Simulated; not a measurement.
Cell and atoms:

```yaml
crystal:
  lattice:
    - [3.86812, 0.00000, 0.00000]
    - [-1.93406, 3.34989, 0.00000]
    - [0.00000, 0.00000, 9.95323]
  atoms:
    - { symbol: Zn, position: [0.33333, 0.66667, 0.66360] }
    - { symbol: Se, position: [0.33333, 0.66667, 0.41973] }
    - { symbol: Zn, position: [0.00000, 0.00000, 0.99693] }
    - { symbol: Se, position: [0.00000, 0.00000, 0.75306] }
    - { symbol: Zn, position: [0.66667, 0.33333, 0.33027] }
    - { symbol: Se, position: [0.66667, 0.33333, 0.08639] }
```

Question: What does this file describe?

Answer: Chemical formula ZnSe. The atoms follow space group R3m (No. 160); the Bravais lattice is rhombohedral (trigonal R). Content of the cell: 3 Zn, 3 Se (Z = 3). Each Zn has four Se in a tetrahedral arrangement at 2.40 to 2.43 Å. The Se atoms are each bonded to four Zn in a tetrahedral arrangement at 2.40 to 2.43 Å. The bonds build a three-dimensional framework.

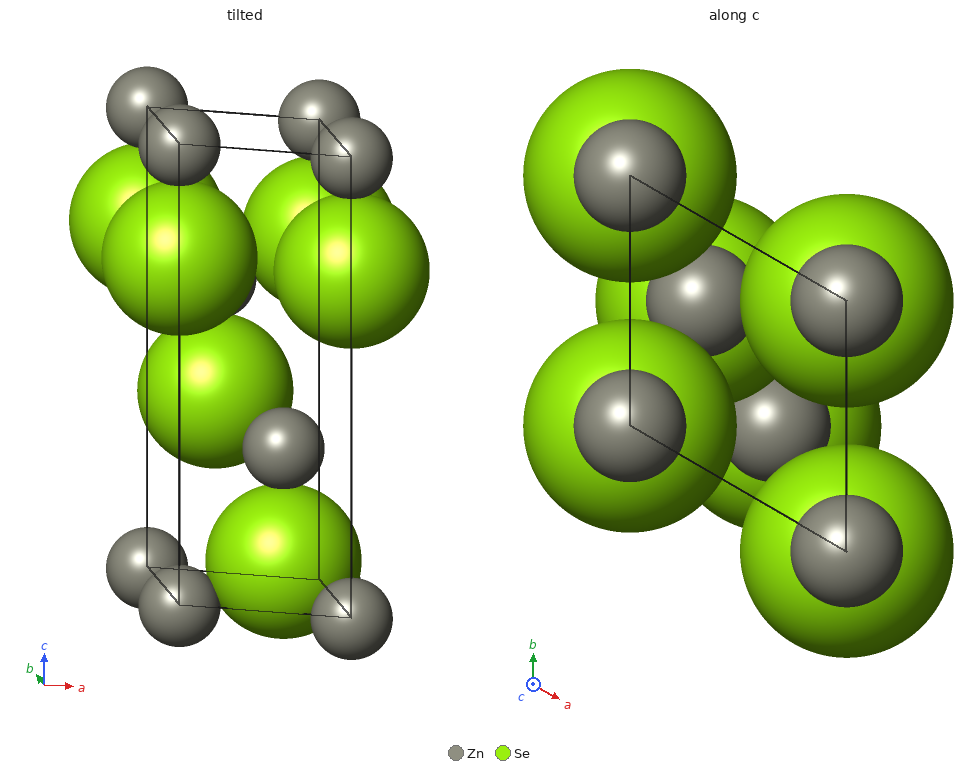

The crystal in a space-filling representation, seen slightly off an axis and along the c axis. The conventional unit cell is outlined; an atom on or near a face, edge or corner is repeated at each equivalent position. Colours: zinc grey, selenium green.

Starting structure: a structure based on an entry of the Crystallography Open Database. It was relaxed with DFT PBEsol, scalar-relativistic, plane waves, PAW under a constraint or pressure on the cell, so some stress remains.

Time and hardware: the PBEsol cell relaxation behind this (2 atoms in its input) took 77 s (wall time) on one thread (processor not recorded). The program was a development build.
